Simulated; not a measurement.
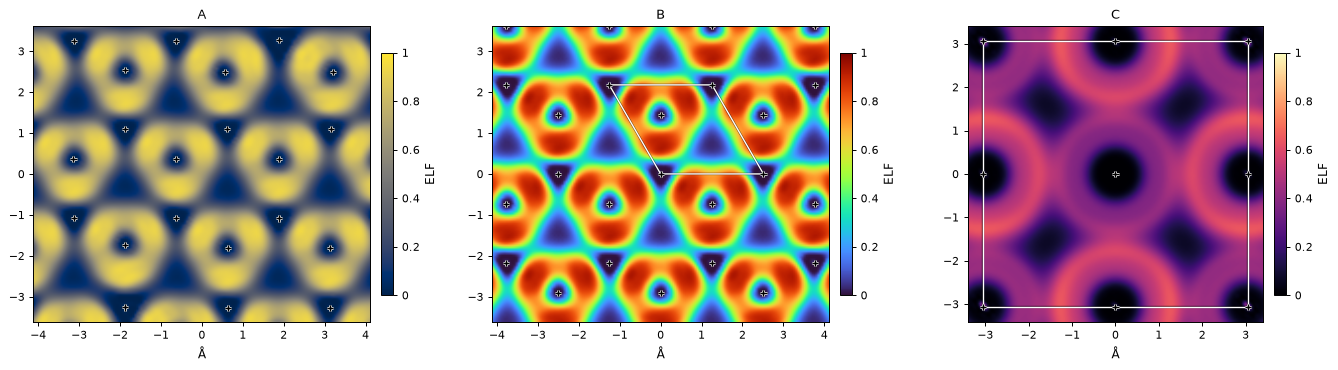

The ELF of 3 systems, each on a plane through atoms (crosses mark nuclei in the plane).

The calculation used DFT PBE, scalar-relativistic, plane waves, PAW.

System 1: BeB17N18 (cell with a defect), the (001) plane of the calculation cell. The program warned that a starting moment wasn't kept; spin-polarised, but the moments vanished.

```
Be B N
1.0
     3.76827   -6.52684    0.00000
    -7.53654    0.00000    0.00000
     0.00000    0.00000   -8.34316
Be B N
1 17 18
Direct
  0.44510 0.55700 0.75103
  0.10976 0.55490 0.75052
  0.77834 0.55491 0.75027
  0.44716 0.22372 0.75033
  0.10976 0.22372 0.75050
  0.77842 0.22364 0.75021
  0.44716 0.89230 0.75041
  0.11176 0.89031 0.75033
  0.77835 0.89230 0.75031
  0.55549 0.44411 0.24987
  0.22224 0.44411 0.24985
  0.88886 0.44411 0.24987
  0.55549 0.11074 0.24987
  0.22221 0.11079 0.24986
  0.88886 0.11073 0.24986
  0.55549 0.77736 0.24986
  0.22221 0.77739 0.24986
  0.88881 0.77739 0.24987
  0.44441 0.55519 0.24984
  0.11107 0.55519 0.24986
  0.77775 0.55519 0.24987
  0.44440 0.22185 0.24987
  0.11107 0.22185 0.24987
  0.77774 0.22186 0.24986
  0.44440 0.88853 0.24987
  0.11107 0.88853 0.24986
  0.77775 0.88853 0.24987
  0.56268 0.43939 0.75046
  0.20991 0.43939 0.75092
  0.88939 0.44559 0.75020
  0.55647 0.11267 0.75021
  0.22279 0.11238 0.75039
  0.88940 0.11267 0.75022
  0.56269 0.79216 0.75061
  0.22279 0.77927 0.75044
  0.88969 0.77928 0.75028
```

System 2: GeSb2Te4, the (001) plane of the conventional cell. Space group I-4m2; a cell that goes back to a database of computed crystals (as listed there, or changed since), not necessarily the ambient phase.

```
Ge Sb Te
1.0
     6.11672    0.00000    0.00000
     0.00000    6.11672    0.00000
     0.00000    0.00000   12.13178
Ge Sb Te
2 4 8
Cartesian
  0.0000 0.0000 0.0000
  3.0584 3.0584 6.0659
  0.0000 0.0000 6.0659
  3.0584 3.0584 0.0000
  3.0584 0.0000 3.0329
  0.0000 3.0584 9.0988
  0.0000 3.0584 0.0422
  3.0584 0.0000 6.1081
  0.0000 0.0000 2.9864
  3.0584 3.0584 9.0522
  0.0000 3.0584 6.0237
  3.0584 0.0000 12.0896
  0.0000 0.0000 9.1454
  3.0584 3.0584 3.0795
```

System 3: BN, the (001) plane of the conventional cell. Space group P6₃/mmc; a cell that goes back to a database of computed crystals (as listed there, or changed since), not necessarily the ambient phase.

```yaml
crystal:
  lattice:
    - [2.51218, 0.00000, 0.00000]
    - [-1.25609, 2.17561, 0.00000]
    - [0.00000, 0.00000, 8.34316]
  atoms:
    - { symbol: B, position: [0.33333, 0.66667, 0.25000] }
    - { symbol: B, position: [0.66667, 0.33333, 0.75000] }
    - { symbol: N, position: [0.33333, 0.66667, 0.75000] }
    - { symbol: N, position: [0.66667, 0.33333, 0.25000] }
```

Question: Match each panel to its system.

Answer: Panel A is system 1, BeB17N18: the plane holds Be, B and N. B–N (1.41 Å): the ELF peaks at about 0.95 between the atoms. Panel B is system 3, BN: the plane holds B and N. B–N (1.45 Å): the ELF peaks at about 0.95 between the atoms: a shared but strongly polarised pair. Panel C is system 2, GeSb2Te4: the plane holds Ge, Sb and Te. Sb–Te (3.06 Å): the ELF peaks at about 0.60 in the valence shell of Te, 1.3 Å from its nucleus, and is about 0.50 at the midpoint.

Wall time of the runs: PBE cell relaxation (4 atoms), 1.4 s on 4 threads of Arm Neoverse V1; PBE relaxation (36 atoms), 77 s on 4 threads of Arm Neoverse V2; PBE single point (7 atoms), 4.4 min on 2 threads of Arm Neoverse V2. Launch command of the longest: `dft run input.yaml --threads 2 --pin off --max-ram 5120MiB --backend cpu --events-out ev --progress --plain --runs-dir out`. This isn't a like-for-like benchmark. The hosts were shared, and the program was a development build.
